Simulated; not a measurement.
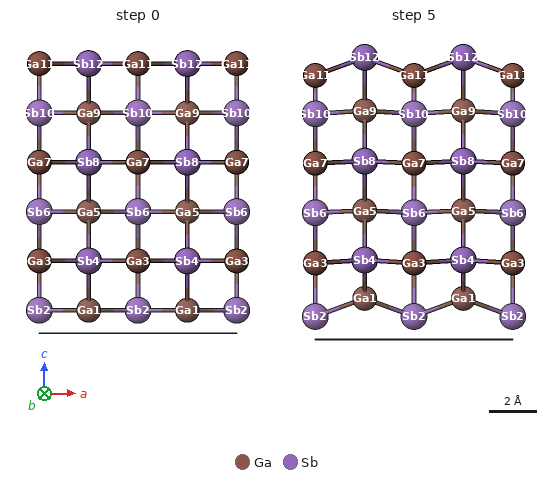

The structure of a slab of composition GaSb (cut from the F-43m phase) before (left) and after (right) a relaxation, at one scale.

Style: ball-and-stick. Shown: the 2 × 1 repeat of the cell, outlined in the plane, without the vacuum, along the b axis.

Case: (1 1 0) slab, atoms relaxed. The slab is the (1 1 0) face of GaSb.

Level of theory: DFT LDA, scalar-relativistic, plane waves, PAW. (plane-wave cutoff 420 eV; k-point mesh 8 × 6 × 1; occupations gaussian; smearing width 0.1 eV; no spin polarisation; dipole correction; atoms relaxed in a fixed cell; force threshold 0.02 eV/Å; at most 60 steps)

Q: Summarise the run.

A: The largest moves relative to the structure's centre, 0.62 Å, are those of Ga1 and Ga11. Ga1 goes at 34° to the normal (+c side). Largest moves by element: Ga 0.62 Å, Sb 0.29 Å. The lattice vectors keep their values. Among the contacts that change: Ga1–Sb4 2.619 → 2.594 Å, Ga3–Sb6 2.619 → 2.636 Å, Ga11–Sb12 2.619 → 2.603 Å, Ga3–Sb4 2.619 → 2.627 Å. Bond angles that change, for instance: Ga1–Sb2–Ga3 109.5° → 88.3°, Ga1–Sb4–Ga5 109.5° → 94.3°, Sb2–Ga1–Sb4 109.5° → 124.4°. After 5 geometry steps the energy has fallen by 1.229 eV per cell of the calculation. The largest force component goes from 0.99 to 0.011 eV/Å. The run took 5.2 min on 4 threads of Intel(R) Xeon(R) Platinum 8259CL CPU @ 2.50GHz (Skylake/Cascade Lake), with other jobs on the host, peak memory 2.2 GiB.
